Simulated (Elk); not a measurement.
# A series of single points on KCl

System: KCl (Fm-3m, 2 atoms in the cell).
Method: Kohn-Sham DFT of a periodic cell, PBEsol, APW+lo converged, no spin polarisation (Elk 11.2.3 (patched build)).

The 7 runs differ only in the geometry, by an even scaling of the cell at fixed fractional positions. The structure derives from an entry of the Crystallography Open Database.

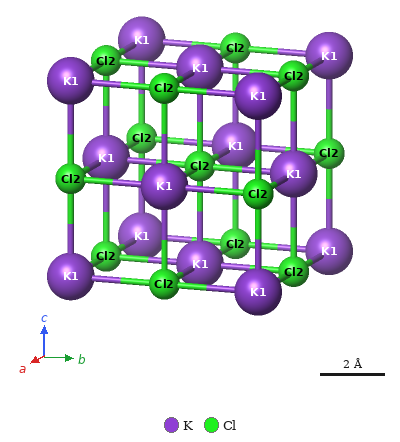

Figure 1. The structure of run 4 (ball-and-stick view of the cell 4 times as large as that of the calculation, set on its symmetry axes, seen slightly off an axis; atoms are numbered from 1 in the order of the input). An atom can appear more than once, as a periodic image.

## Input of run 4
```
tasks
  0

xctype
  22

rgkmax
  10.0

gmaxvr
  20.0

lmaxapw
  10

lmaxo
  8

nrmtscf
  1.5

nxlo
  2

lorbcnd
  .true.

nempty
  8

epspot
  1e-06

epsengy
  1e-05

maxscl
  120

stype
  3

swidth
  0.001837466

tforce
  .true.

sppath
  './'

avec
  0.00000000000 5.94596655935 5.94596655935
  5.94596655935 0.00000000000 5.94596655935
  5.94596655935 5.94596655935 0.00000000000

atoms
  2
  'K.in'
  1
  0.0000000000 0.0000000000 0.0000000000   0.000 0.000 0.000
  'Cl.in'
  1
  0.5000000000 0.5000000000 0.5000000000   0.000 0.000 0.000

ngridk
  7 7 7
```

Command:
```bash
OMP_NUM_THREADS=2 elk
```

Lattice vectors (Å) and fractional positions of run 4:
```
   0.000000    3.146470    3.146470
   3.146470    0.000000    3.146470
   3.146470    3.146470    0.000000
K   0.000000  0.000000  0.000000
Cl  0.500000  0.500000  0.500000
```

Run 3 has the same physical settings and fractional positions; its lattice vectors (Å) are:
```
   0.000000    3.125352    3.125352
   3.125352    0.000000    3.125352
   3.125352    3.125352    0.000000
```

## Results, with one run withheld

| run | volume per atom (Å³) | free energy per atom, from the lowest run given (meV) | gap on the mesh (eV) |
| --- | --- | --- | --- |
| 1 | 29.282 | 2.14 | 5.23 |
| 2 | 29.905 | 0.00 | 5.16 |
| 3 | 30.528 | ? | ? |
| 4 | 31.151 | 0.42 | 5.03 |
| 5 | 31.774 | 2.63 | 4.97 |
| 6 | 32.397 | 5.96 | 4.91 |
| 7 | 33.020 | 10.29 | 4.85 |

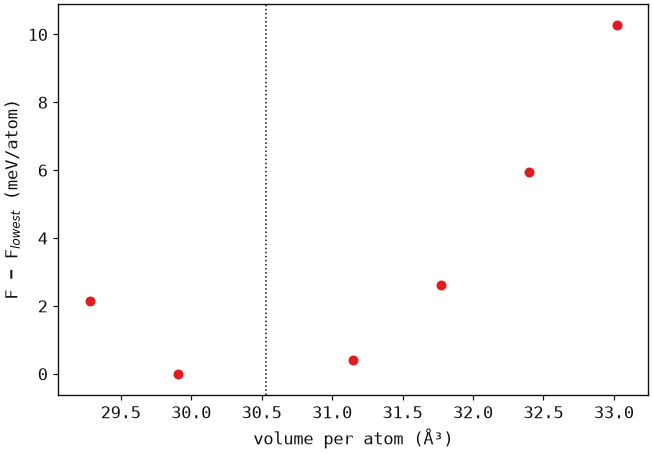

Figure 2. Free energy per atom of the runs given; the dotted line marks run 3.

Estimate the energy of run 3 from the others.

A cubic polynomial in V^(−2/3) (the Birch–Murnaghan form), fitted to the 6 runs given, misses them by under 0.01 meV per atom. With x = V^(−2/3) − 0.10088 Å⁻², it reads F = 0.57796 − 1277.5 x + 3.6492e+05 x² + 1.8493e+06 x³ (meV per atom). At run 3 it gives −0.51 meV per atom, and the run itself gives −0.51. The fit has its minimum at 30.425 Å³ per atom, where V d²F/dV² gives 18.5 GPa: the bulk modulus at this level, since symmetry fixes the shape and the positions. The gap on the mesh goes, without turning, from 5.23 eV in run 1 to 4.85 eV in run 7; run 3 has 5.09 eV. These are gaps of this functional on this mesh, which can miss the band edges; they aren't the measured gap.

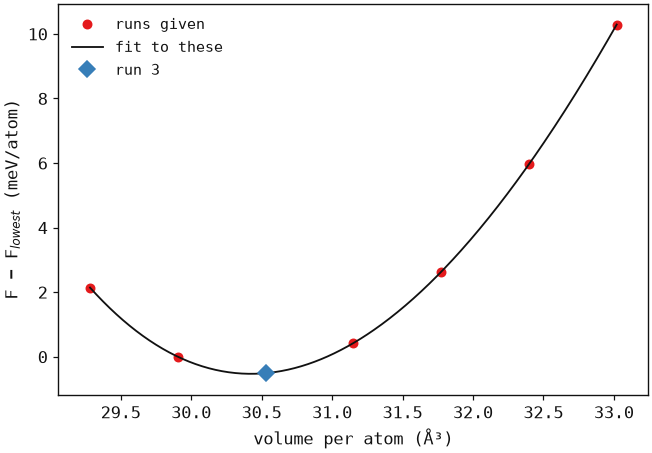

Figure 3. The fit and the withheld run.

## End of the output (run 3)
```
[...]

Charges :
 core                        :    20.00000000
 valence                     :    16.00000000
 interstitial                :    2.736846088
 muffin-tins (core leakage)
  species : 1 (K)
   atom 1                    :    17.59402493     ( -0.6276356270E-06)
  species : 2 (Cl)
   atom 1                    :    15.66912898     (  0.1404816835E-04)
 total in muffin-tins        :    33.26315391
 total calculated charge     :    35.99998028
 total charge                :    36.00000000
 error                       :   0.1972394033E-04

┌──────────────────────────────┐
│ Self-consistent loop stopped │
└──────────────────────────────┘

Wrote STATE.OUT

Warning : forces can be off the total's slope at a low rgkmax or by a GGA

Forces :
 species :    1 (K)
  atom :    1
   Hellmann-Feynman          :     0.00000000    0.00000000   -0.00000000
   IBS                       :    -0.00000000   -0.00000000    0.00000000
   total force               :     0.00000000    0.00000000    0.00000000
   total magnitude           :     0.00000000
 species :    2 (Cl)
  atom :    1
   Hellmann-Feynman          :     0.00000000    0.00000000   -0.00000000
   IBS                       :    -0.00000000   -0.00000000    0.00000000
   total force               :    -0.00000000    0.00000000   -0.00000000
   total magnitude           :     0.00000000
```

Warnings of the run: forces can be off the total's slope: 2 to 8 per cent in diamond at rgkmax 7 and under, 4e-4 Ha/bohr in iron by PBE: check them with a larger rgkmax.

Run times: 7 timed runs behind this (PBEsol equation of state; inputs of 2 atoms) took 43 to 52 s of wall time each (median 47 s), on 2 threads of Arm Neoverse V1. The hosts were shared with other jobs, which can slow a run.
